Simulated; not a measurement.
System: zincblende ZnSe, space group F-43m, 2 atoms in the primitive cell, relaxed with r2SCAN; cubic a = 5.665 Å. Starting point: PBE, built-in PAW set, no spin polarisation, no spin-orbit coupling, 4×4×4 k mesh, 420 eV cutoff, fixed occupations. Many-body step: G0W0 with empty bands 170, screening cutoff 140 eV and frequency treatment contour deformation.

In PBE the smallest gap over these k points is 1.28 eV, with direct gaps of 1.28 eV at Γ, 3.40 eV at L and 5.16 eV at X.

What does G0W0 give?

Answer. Over the k points that were corrected, the smallest gap goes from 1.28 eV in PBE (direct at Γ) to 2.28 eV in G0W0 (direct at Γ), a change of +1.00 eV (+78 %). Counted from the valence top, the lowest empty level moves by +1.00 eV at Γ, +0.98 eV at L and +0.68 eV at X; over the 7 points that were corrected the shifts run from +0.68 to +1.00 eV: a spread of 0.32 eV on a mean of 0.89 eV, so one scissor shift doesn't describe this level. Only two empty levels a point were corrected, so a higher one could drop under them. Down to 2.8 eV under the top, the filled levels drop by about 0.04 eV more for each eV of depth, so the valence band is stretched by about 4 %.

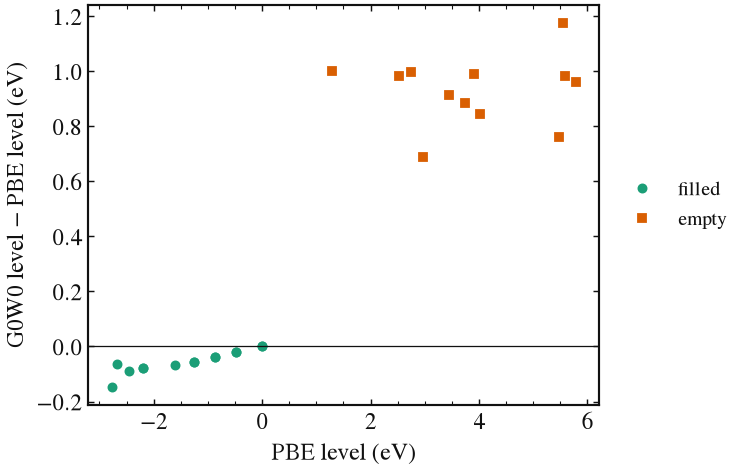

Change of each level from PBE to G0W0 against its PBE energy, both sets counted from their own valence top.

| k point | PBE direct gap (eV) | G0W0 direct gap (eV) |
| --- | --- | --- |
| Γ | 1.28 | 2.28 |
| L | 3.40 | 4.43 |
| X | 5.16 | 5.93 |

The k mesh is coarse (spacing up to 0.48 Å⁻¹), so the values aren't converged. The filled d shell of Zn makes such GW gaps lie low. Spin-orbit coupling is left out, which matters for Se. Bands, cutoffs and mesh are finite, so these values aren't at the basis limit.

Time and hardware: the run behind this (2 atoms in its input) took 16 s on 4 threads of Intel Xeon Platinum 8259CL (Skylake/Cascade Lake), with a peak memory of 0.71 GiB. The command was `dft run input.yaml --threads 4 --pin off --max-ram 5529MiB --backend cpu --events-out ev --progress --plain --runs-dir out`. The host was shared with other jobs. The program was a development build.
